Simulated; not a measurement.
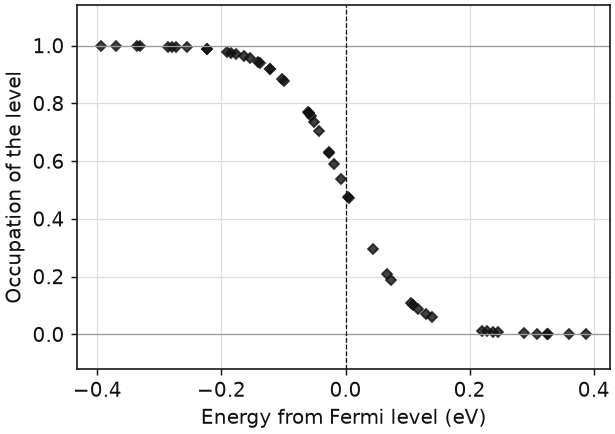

Occupations of the one-electron levels of the k mesh against their energy, from a run on SnSb, space group R-3m, 2 atoms in the cell, with the program.

Question: Name the smearing function and its width.

Answer: Fermi-Dirac smearing with a width of 0.05 eV. The occupations stay between 0 and 1 and have long exponential tails; the slope at the Fermi level is 1/(4 × width).

Run time: the run behind this (2 atoms in its input) took 25 min on one thread of Arm Neoverse N1. The host was shared, and the program was a development build.
